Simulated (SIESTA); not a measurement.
**CoO: 7 runs along one coordinate**

System: CoO (2 atoms in the cell).
Method: Kohn-Sham DFT of a periodic cell, PBEsol, PseudoDojo 0.4 standard, converted to PSML, spin-polarised (SIESTA 5.4.2).

The 7 runs differ only in the geometry, by an even scaling of the cell at fixed fractional positions. The structure derives from an entry of the Crystallography Open Database.

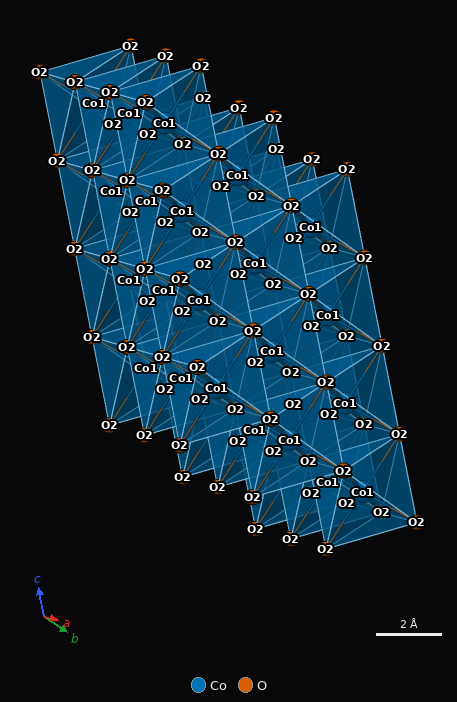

Figure 1. The structure of run 4 (polyhedral view of the cell of the calculation, repeated 2 × 2 × 3, seen slightly off an axis; polyhedra are completed across the faces of the cell; atoms are numbered from 1 in the order of the input). An atom can appear more than once, as a periodic image.

### Input of run 4
```
SystemName                      CoO
SystemLabel                     CoO
NumberOfSpecies                 2
NumberOfAtoms                   2
%block ChemicalSpeciesLabel
  1  27 Co
  2   8 O
%endblock ChemicalSpeciesLabel

LatticeConstant                 1.0 Ang
%block LatticeVectors
    -1.5080000000     1.5080000000     2.1072475377
     1.5080000000    -1.5080000000     2.1072475377
     1.5080000000     1.5080000000    -2.1072475377
%endblock LatticeVectors
AtomicCoordinatesFormat         Fractional
%block AtomicCoordinatesAndAtomicSpecies
     0.0000000000     0.0000000000     0.0000000000  1  Co
     0.5000000000     0.5000000000     0.0000000000  2  O
%endblock AtomicCoordinatesAndAtomicSpecies

%block kgrid.MonkhorstPack
    9   0   0  0.0
    0   9   0  0.0
    0   0   9  0.0
%endblock kgrid.MonkhorstPack
XC.Functional                   GGA
XC.Authors                      PBEsol
PAO.BasisSize                   DZP
PAO.EnergyShift                 0.003 Ry
Mesh.Cutoff                     800 Ry
Spin                            polarized
%block DM.InitSpin
    1   2.000
    2   0.000
%endblock DM.InitSpin
OccupationFunction              FD
ElectronicTemperature           0.05 eV
MaxSCFIterations                200
SCF.MustConverge                false
SCF.Mixer.Method                Pulay
SCF.Mixer.Weight                0.1
SCF.Mixer.History               10
SCF.DM.Tolerance                5.0e-05
SCF.H.Tolerance                 1.0e-03 eV
WriteForces                     true
Charge.Mulliken                 end
%block PAO.Basis
  Co 5
  n=3 0 2
    2.527 0.000
  n=4 0 2
    7.312 0.000
  n=3 1 2
    2.827 0.000
  n=4 1 1
    7.312
  n=3 2 2
    4.649 0.000
%endblock PAO.Basis
```

Command:
```bash
siesta < CoO.fdf > CoO.out 2>&1
```

Run 5 differs from it as follows:
```diff
-    -1.5080000000     1.5080000000     2.1072475377
-     1.5080000000    -1.5080000000     2.1072475377
-     1.5080000000     1.5080000000    -2.1072475377
+    -1.5179870460     1.5179870460     2.1212032261
+     1.5179870460    -1.5179870460     2.1212032261
+     1.5179870460     1.5179870460    -2.1212032261
```

### Results, with one run withheld

```tsv
run	volume per atom (Å³)	free energy per atom, from the lowest run given (meV)	pressure (GPa)
1	9.009	0.12	2.26
2	9.201	0.00	−1.84
3	9.392	4.23	−4.99
4	9.584	12.09	−8.22
5	9.776	?	?
6	9.967	39.48	−14.30
7	10.159	58.09	−16.82
```

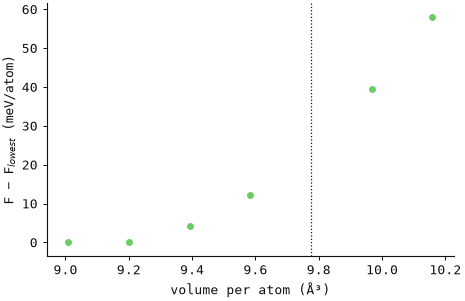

Figure 2. Free energy per atom of the runs given; the dotted line marks run 5.

What should run 5 give?

A cubic polynomial in V^(−2/3) (the Birch–Murnaghan form), fitted to the 6 runs given, misses them by at most 0.13 meV per atom. With x = V^(−2/3) − 0.22235 Å⁻², it reads F = 9.9137 − 3052 x + 2.3155e+05 x² − 1.0689e+06 x³ (meV per atom). At run 5 it gives 24.08 meV per atom, and the run itself gives 23.97. The slope of the fit gives a pressure −dF/dV of −11.41 GPa there, and the run prints −11.56 GPa. The two needn't agree exactly: the fit is approximate, and the printed stress carries an error of its own. The fit has its minimum at 9.109 Å³ per atom, where V d²F/dV² gives 172 GPa. Cell shape and fractional positions are held, so this is the stiffness under even scaling; the relaxed bulk modulus wasn't computed.

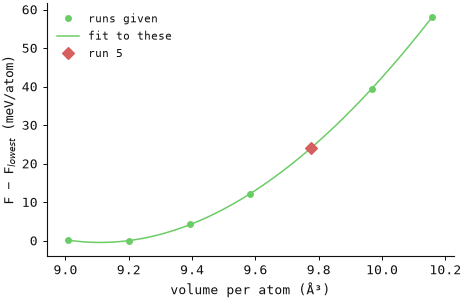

Figure 3. The fit and the withheld run.

### Some lines of the output (run 5)
```
[...]
outcell: Cell volume (Ang**3)        :     19.5514
stepf: Fermi-Dirac step function
siesta: Etot    =     -4601.318431
siesta: FreeEng =     -4601.349401
        iscf     Eharris(eV)        E_KS(eV)     FreeEng(eV)     dDmax    Ef(eV) dHmax(eV)
siesta: E_KS(eV) =            -4605.4736
siesta: E_KS - E_eggbox =     -4605.4736
siesta: Etot    =     -4605.473612
siesta: FreeEng =     -4605.504927
siesta:         Fermi =      -4.691605
siesta: Cell volume =         19.551424 Ang**3
    Orbital volume contribution        =           1.106208 eV
```

Notes: Points of doubt noted for this run: mulliken charges mean little with such far-reaching orbitals. With a small basis of atomic orbitals these values can differ much from converged plane-wave results.

Cost: 7 timed runs behind this (PBEsol single point; inputs of 2 atoms) needed 77 to 98 s of wall time each (median 90 s), on one thread of Arm Neoverse V1. Launch command of the longest: `siesta CoO.fdf > CoO.out 2>&1`. The hosts were shared with other jobs, which can slow a run.
